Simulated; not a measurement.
Al

```cif
data_structure
_symmetry_space_group_name_H-M 'P 1'
_symmetry_Int_Tables_number 1
_cell_length_a 2.7339
_cell_length_b 2.7339
_cell_length_c 9.8697
_cell_angle_alpha 90.000
_cell_angle_beta 90.000
_cell_angle_gamma 120.000
_cell_volume 63.89
loop_
_atom_site_label
_atom_site_type_symbol
_atom_site_fract_x
_atom_site_fract_y
_atom_site_fract_z
_atom_site_occupancy
Al1 Al 0.00000 0.00000 0.00000 1
Al2 Al 0.33333 0.66667 0.25000 1
Al3 Al 0.00000 0.00000 0.50000 1
Al4 Al 0.66667 0.33333 0.75000 1
```

Space group P6₃/mmc; a cell that goes back to a database of computed crystals (as listed there, or changed since), not necessarily the ambient phase.

Method: DFT r2SCAN, scalar-relativistic, plane waves, PAW.

Question: What can the converged valence pseudo-density and electron localisation function tell about the bonding?

Answer: Al–Al (2.73 Å): the density is about 0.24 e/Å³ at the midpoint; the ELF peaks at about 0.70 between the atoms.

Question: Does the calculation give a band gap?

Answer: It is gapless in this calculation (a metal or semimetal).

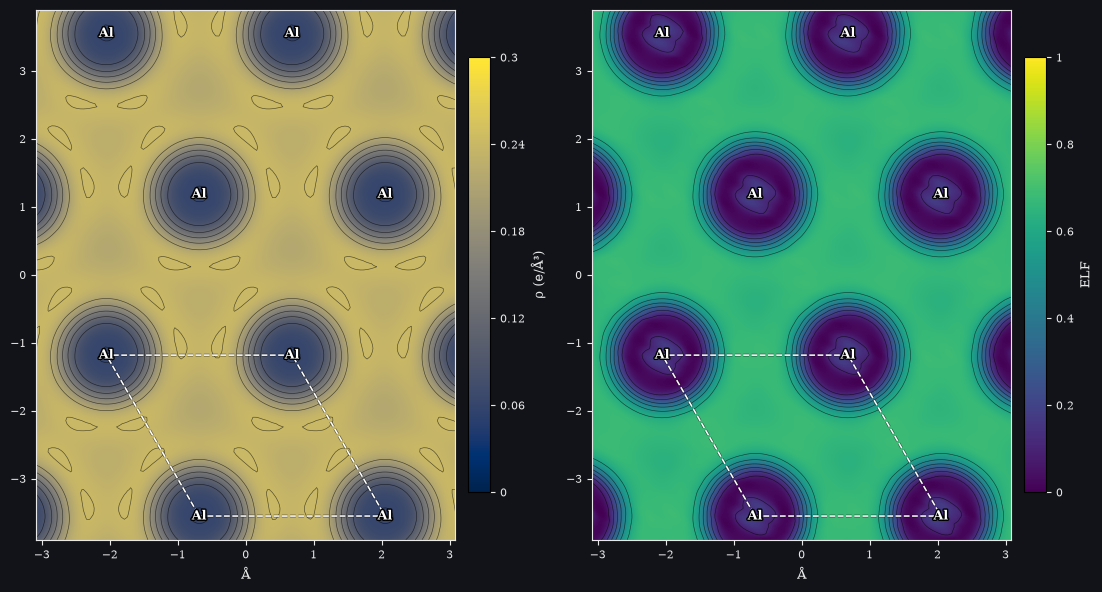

Computed valence pseudo-density and electron localisation function on the (001) plane of the conventional cell, in this order. 

In a PAW calculation such maps are meaningful between the atoms, not at the nuclei.

The r2SCAN single point behind this (4 atoms in its input) took 20 s on one thread of Arm Neoverse V2, with a peak memory of 0.56 GiB. The command was `dft run input.yaml --threads 1 --pin off --max-ram 2560MiB --backend cpu --events-out ev --progress --plain --runs-dir out`. The host was shared, and the program was a development build.
